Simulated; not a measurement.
**A series of single points on SiO2**

System: SiO2 (6 atoms in the cell).
Method: DFT r2SCAN, scalar-relativistic, plane waves, PAW, no spin polarisation.

The 7 runs differ only in the geometry, by a strain of the cell at fixed fractional positions. Against run 4, the strain is εyy = η. The structure derives from a Materials Project entry.

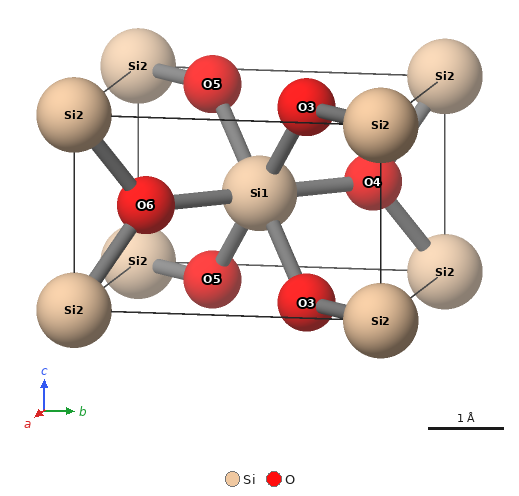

Figure 1. The structure of run 4 (ball-and-stick view of the cell of the calculation, seen slightly off an axis; atoms are numbered from 1 in the order of the input). An atom can appear more than once, as a periodic image.

## Input of run 4
```yaml
crystal:
  lattice:
    - [4.1854060871, 0.0, 0.0]
    - [0.0, 4.227260148, 0.0]
    - [0.0, 0.0, 2.6687449852]
  atoms:
    - { symbol: Si, position: [0.5, 0.5, 0.5] }
    - { symbol: Si, position: [0.0, 0.0, 0.0] }
    - { symbol: O, position: [0.6938852015, 0.6938852015, 0.0] }
    - { symbol: O, position: [0.1938852015, 0.8061147985, 0.5] }
    - { symbol: O, position: [0.3061147985, 0.3061147985, 0.0] }
    - { symbol: O, position: [0.8061147985, 0.1938852015, 0.5] }
basis:
  ecutwfc: 500
kpoints:
  mp_grid: { grid: [6, 6, 8] }
hamiltonian:
  xc: r2scan
scf:
  occupations: { method: gaussian, width: 0.05 }
output:
  forces: true
  stress: true
  eigenvalues: true
```

Command:
```bash
dft run input.yaml --threads 1 --pin off --max-ram 2560MiB --backend cpu --events-out ev --progress --plain --runs-dir out
```

Run 6 differs from it as follows:
```diff
-    - [0.0, 4.227260148, 0.0]
+    - [0.0, 4.3318953001, 0.0]
```

## Results, with one run withheld

```tsv
run	strain parameter η (%)	free energy per atom, from the lowest run given (meV)	pressure (GPa)	gap on the mesh (eV)
1	−3.9604	11.35	10.22	7.01
2	−2.9703	4.21	6.62	6.84
3	−1.9802	0.02	3.21	6.68
4	0.0000	0.00	−3.06	6.35
5	0.9901	3.94	−5.94	6.18
6	2.4752	?	?	?
7	2.9703	19.14	−11.24	5.84
```

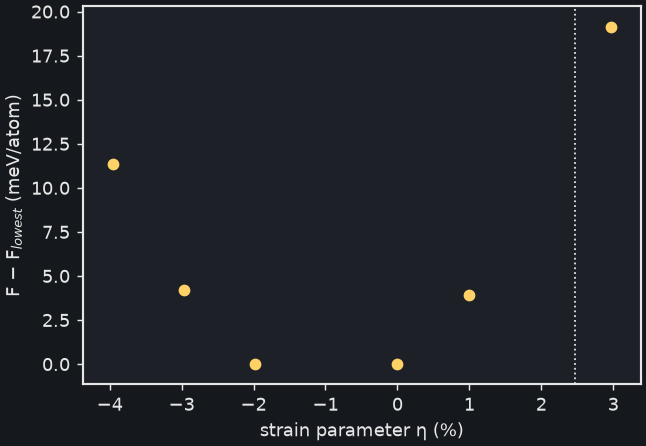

Figure 2. Free energy per atom of the runs given; the dotted line marks run 6.

What should run 6 give?

A cubic polynomial in the coordinate, fitted to the 6 runs given, misses them by under 0.01 meV per atom. With x = η + 0.8251, it reads F = −1.3072 + 0.46477 x + 1.373 x² − 0.020025 x³ (meV per atom). At run 6 it gives 14.46 meV per atom, and the run itself gives 14.45. The fit has its minimum at η = −0.9937 %. The gap on the mesh goes, without turning, from 7.01 eV in run 1 to 5.84 eV in run 7; run 6 has 5.93 eV. These are gaps of this functional on this mesh, which can miss the band edges; they aren't the measured gap.

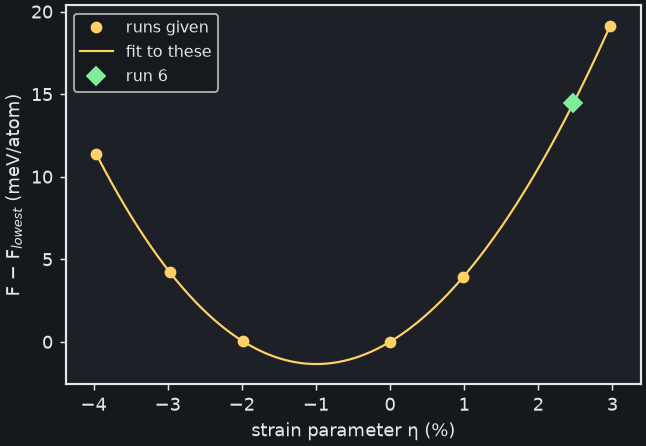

Figure 3. The fit and the withheld run.

## Output, shortened to warnings, some set-up lines, iterations and results (run 6)
```
Basis set: ecut = 500 eV, 1213 PW (Γ), exchange–correlation on 128×128×80 points (64 copies of the dense FFT grid, shifted against one another)
Symmetry: 8 space group operations
k-points: 80 of 288
Initial density: superposition of atomic densities (neutral atoms: chi_scale 0, normalization atom), corrected by the library's trained network
[...]
SCF iter   1: F=—  HF=-3558.964370 eV  |F-HF|=—  |Δ(HF+E_count)|=         —  Δρ=1.13e-2  dr2=5.78e-2  dr2_τ=4.76e-1  ethr=1.77e-3  ⟨swp⟩=6.1  Hψ=9737  notcnv=0
SCF iter   2: F=—  HF=-3559.241382 eV  |F-HF|=—  |Δ(HF+E_count)|=   2.77e-1  Δρ=6.34e-3  dr2=7.42e-3  dr2_τ=1.52e-3  ethr=1.81e-4  ⟨swp⟩=3.0  Hψ=4260  notcnv=0  defer=145
SCF iter   3: F=—  HF=-3559.242208 eV  |F-HF|=—  |Δ(HF+E_count)|=   8.26e-4  Δρ=1.83e-3  dr2=6.84e-4  dr2_τ=1.11e-4  ethr=2.32e-5  ⟨swp⟩=3.0  Hψ=2909  notcnv=0  defer=65
SCF iter   4: F=—  HF=-3559.242259 eV  |F-HF|=—  |Δ(HF+E_count)|=   5.07e-5  Δρ=2.48e-4  dr2=1.85e-5  dr2_τ=1.96e-6  ethr=2.14e-6  ⟨swp⟩=2.7  Hψ=2919  notcnv=0  defer=65
SCF iter   5: F=—  HF=-3559.242255 eV  |F-HF|=—  |Δ(HF+E_count)|=   3.74e-6  Δρ=9.25e-5  dr2=3.37e-6  dr2_τ=1.93e-7  ethr=5.79e-8  ⟨swp⟩=2.0  Hψ=2734  notcnv=0  defer=65
SCF iter   6: F=—  HF=-3559.242255 eV  |F-HF|=—  |Δ(HF+E_count)|=   1.85e-7  Δρ=2.77e-5  dr2=2.95e-7  dr2_τ=7.59e-9  ethr=1.05e-8  ⟨swp⟩=2.9  Hψ=3060  notcnv=0  defer=65
SCF iter   7: F=-3559.242255 eV  HF=-3559.242255 eV  |F-HF|=1.68e-11  |Δ(HF+E_count)|=   1.23e-8  Δρ=1.35e-6  dr2=5.06e-10  dr2_τ=1.26e-10  ethr=3.13e-10  ⟨swp⟩=9.7  Hψ=8392  …
SCF 1 converged in 7 iterations: F = -3559.242255 eV  dr2 = 5.06e-10
SCF converged after 7 iterations
Free energy (F): -3559.242255 eV
Harris-Foulkes:  -3559.242255 eV  (|F-HF|=1.68e-11)
Internal energy: -3559.242255 eV  (E = F + TS)
E sigma→0 (E₀):  -3559.242255 eV
Fermi energy:    12.509789 eV
--- Per-component energies (eV) ---
  E_band       = 29.412384
  E_kinetic    = 814.762145
  E_local      = -1249.276479  (includes V_loc(G=0)·N_el)
  E_nonlocal   = 230.677808
  E_hartree    = 445.298499
  E_xc         = -402.600094
  E_vxc        = -531.860744  (∫ρ·V_xc dr)
  E_paw        = -1682.212442  (= ΣΔE_a)
  E_vpaw       = -157.429904  (= ΣTr[D̂ρ^β])
  E_aug_tail   = 0.004128  (compensation charges beyond the density's cutoff)
  E_vtau       = 31.939005  (kinetic-family band-sum trace: ∫τ·v_τ [+ j·A + Jᵃ·Aᵃ] dr)
  E_ewald      = -1715.615191
  E_core_change = -0.280630  (= ΣΔE_core)
  E_smearing   = -0.000000  (= −TS)
  E_closure    = -0.000000  (closes the sum)
  Σ components = -3559.242255   (vs F -3559.242255, Δ=0.00e0)
--- Forces (eV/Å), atoms counted from 1 ---
  atom   1  Si     0.00000000     0.00000000     0.00000000
  atom   2  Si     0.00000000    -0.00000000     0.00000000
  atom   3  O     -0.18768414    -0.36863746     0.00000000
  atom   4  O     -0.18768414     0.36863746     0.00000000
  atom   5  O      0.18768414     0.36863746     0.00000000
  atom   6  O      0.18768414    -0.36863746     0.00000000
  max |Σ_I F_I| component: 0.00e0 eV/Å
--- Stress (GPa, compression-positive) ---
       -5.794895       0.000000       0.000000
        0.000000     -18.079784       0.000000
        0.000000       0.000000      -6.050340
  P = ⅓ Tr σ = -9.9750 GPa (-99.750 kbar)
```

Timing: 7 timed runs behind this (r2SCAN single point; inputs of 6 atoms) needed 4.6 to 5.5 s of wall time each (median 5.2 s), on one thread of Intel Xeon 6975P-C (Granite Rapids). The hosts were shared, so the times are rough. The program was a development build.
